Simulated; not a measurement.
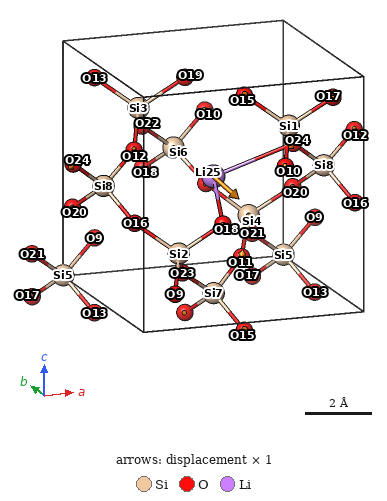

A relaxation of a defect cell of composition LiSi$_{8}$O$_{16}$. The starting structure is drawn; orange arrows show the displacements, at their true length.

Style: ball-and-stick. Shown: the cell of the calculation (origin shifted), slightly off an axis.

Atoms near the defect were shaken at random by about 0.05 Å in each direction, so part of the fall in energy undoes that.

All numbers below come from an electronic-structure code, DFT PBE, scalar-relativistic, plane waves, PAW. (plane-wave cutoff 420 eV; k-point mesh 2 × 2 × 2; occupations gaussian; smearing width 0.02 eV; mesh shifted by (0.5, 0.5, 0.5); collinear spin; atoms relaxed in a fixed cell; force threshold 0.03 eV/Å; at most 40 steps)

Question: What did the optimiser do to the structure, and how much energy did it gain?

Answer: After 9 geometry steps the energy has fallen by 1.289 eV per cell of the calculation. Largest force component: 5.1 eV/Å at the start, 0.018 eV/Å at the end. The largest move is that of the Li atom, 1.09 Å along [1 −1 −1]. Largest moves by element: Li 1.09 Å, O 0.25 Å, Si 0.08 Å. The lattice vectors keep their values. Some distances before and after: Li–O 2.997 → 2.237 Å, Li–O 2.479 → 3.021 Å, Li–O 2.541 → 2.014 Å, Li–O 2.623 → 2.118 Å. New bonds form, among them: Li–O (3.00 → 2.24 Å). Among the angles between lasting bonds that change: Si–O–Si 139.5° → 151.0°, Si–O–Si 152.5° → 142.4°, Si–O–Si 147.8° → 139.8°. Cost: 79 s on 8 threads of Arm Neoverse V1, on a shared host, peak memory 1.4 GiB.

Limits of the set-up: the periodic images lie only 7.1 Å apart, so the values are limited by the cell's size.
